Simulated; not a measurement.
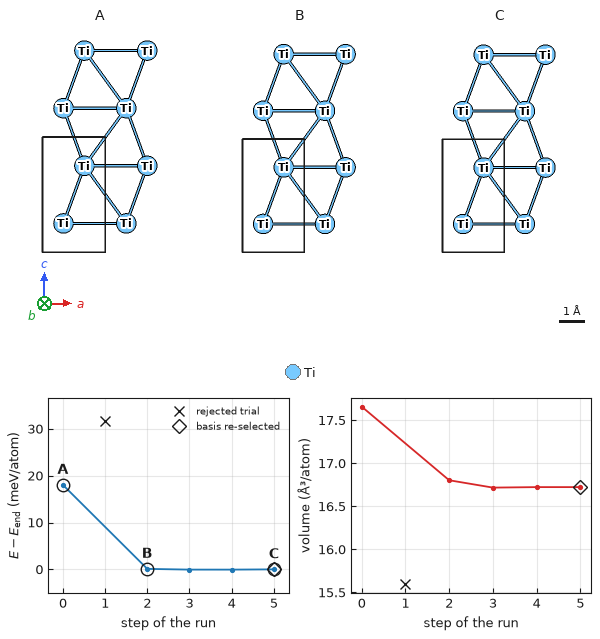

Frames of a relaxation of a crystal of Ti (set up in P6_3/mmc), marked on the history of the run. A ball-and-stick model of the cell of the calculation, repeated 2 × 1 × 2 with one cell outlined, seen along the b axis.

Computed with DFT PBEsol, scalar-relativistic, plane waves, PAW. (plane-wave cutoff 420 eV; k-point mesh 18 × 18 × 10; occupations gaussian; smearing width 0.1 eV; no spin polarisation; cell and atoms relaxed; force threshold 0.005 eV/Å; at most 80 steps)

> Describe the path.

The atoms keep their places relative to the cell (all moves are under 0.005 Å). The drawn cell changes as follows: a = b 2.950 → 2.900 Å (−1.7 %), c 4.686 → 4.591 Å (−2.0 %); the volume changes by −5.3 %. Near-neighbour distances that change, for instance: Ti–Ti 2.897 → 2.841 Å, Ti–Ti 2.950 → 2.900 Å. The space group stays P6_3/mmc (No. 194). The energy falls by 18.0 meV per atom in 3 accepted moves (5 points after the start). All forces vanish by symmetry, so only the cell relaxes. The pressure goes from −5.91 to 0.01 GPa. The line search rejected the trial step at point 1 of the run, counted from 0. The SCF was repeated once at an unchanged geometry on a basis and grid sized afresh for the cell, which shifted the energy by 0.1 meV per atom at most. Energy changes below include the shifts from bases selected anew. From step 0 to 2: volume −4.8 %, energy −17.9 meV per atom. From step 2 to 5: volume −0.5 %, energy −0.1 meV per atom.

Time and hardware: a run of the PBEsol cell relaxation behind this (2 atoms in its input) took 20 s on one thread of Intel Xeon 6975P-C (Granite Rapids), with a peak memory of 0.47 GiB. The command was `dft run input.yaml --threads 1 --pin off --max-ram 2560MiB --backend cpu --events-out ev --progress --plain --runs-dir out`. The host was shared, and the program was a development build.
